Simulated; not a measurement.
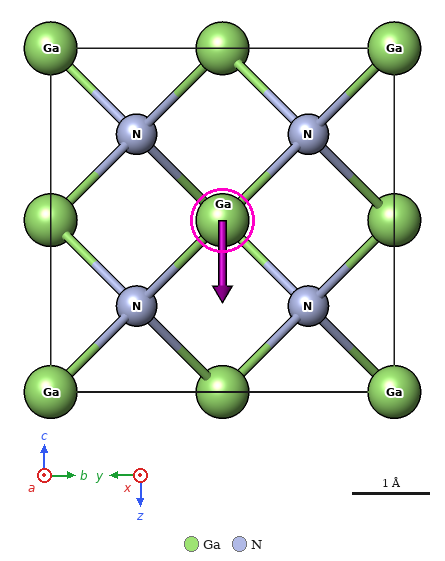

Energy scan for crystalline GaN (F-43m), in which Ga1 (one in each cell of 8 atoms) is moved along Cartesian [0 0 1], all else fixed. The picture shows the reference cell. The purple arrows give the direction of positive displacement. The ringed atoms are those of the scanned coordinate. The picture is a ball-and-stick view of the cell of the calculation, seen along the a axis.

The calculation used DFT LDA, scalar-relativistic, plane waves, PAW. Settings: plane-wave cutoff 420 eV; k-point mesh 6 × 6 × 6; occupations gaussian; smearing width 0.05 eV; no spin polarisation. Energies (free energies at the smearing named) are counted from the cell as listed in its source, which wasn't relaxed.

The input:
```yaml
crystal:
  lattice:
    - [4.507001215, 0.0, 0.0]
    - [0.0, -4.507001215, 0.0]
    - [0.0, 0.0, -4.507001215]
  atoms:
    - { symbol: Ga, position: [0.0, 0.5, 0.5] }
    - { symbol: Ga, position: [0.5, 0.0, 0.5] }
    - { symbol: Ga, position: [0.5, 0.5, 0.0] }
    - { symbol: Ga, position: [0.0, 0.0, 0.0] }
    - { symbol: "N", position: [0.75, 0.75, 0.75] }
    - { symbol: "N", position: [0.25, 0.25, 0.75] }
    - { symbol: "N", position: [0.25, 0.75, 0.25] }
    - { symbol: "N", position: [0.75, 0.25, 0.25] }
basis:
  ecutwfc: 420
kpoints:
  mp_grid: { grid: [6, 6, 6] }
hamiltonian:
  xc: lda
scf:
  occupations: { method: gaussian, width: 0.05 }
output:
  forces: true
  stress: true
  eigenvalues: true
  write_density: true
  write_potential: true
  elf: true
  volumetric_format: npy
```

Command:
```bash
dft run input.yaml --threads 2 --pin off --max-ram 5120MiB --backend cpu --events-out ev --progress --plain --runs-dir out
```

Question: What energies does the calculation give (the displacement: −0.60, −0.48, −0.36, −0.24, −0.12, 0.00, 0.12, 0.18, 0.24, 0.30, 0.36, 0.42, 0.48, 0.54, 0.60 Å)?

Answer:
| displacement (Å) | ΔE (eV/cell) |
| --- | --- |
| −0.60 | 2.66 |
| −0.48 | 1.80 |
| −0.36 | 1.06 |
| −0.24 | 0.48 |
| −0.12 | 0.12 |
| 0.00 | 0.00 |
| 0.12 | 0.12 |
| 0.18 | 0.27 |
| 0.24 | 0.48 |
| 0.30 | 0.74 |
| 0.36 | 1.06 |
| 0.42 | 1.41 |
| 0.48 | 1.80 |
| 0.54 | 2.22 |
| 0.60 | 2.66 |

Points that are alike by symmetry were computed once.

The lowest computed point lies at the displacement 0.00 Å (0.00 eV/cell). The end points stand at 2.66 eV/cell (−0.60 Å) and 2.66 eV/cell (0.60 Å). A fit over the points gives a curvature at zero of about 17 eV/Å². The well is symmetric. At the highest point the shortest interatomic distance is 1.68 Å, against 1.95 Å in the reference. The distortion takes the space group from F-43m to Cmm2.

Run times: 10 of the runs behind this (LDA single point; inputs of 8 atoms) needed 2.7 to 5.7 s of wall time each (median 2.9 s), on 2 threads of AMD EPYC 9R45 (Zen 5) or Arm Neoverse V1. The hosts were shared, and the program was a development build.
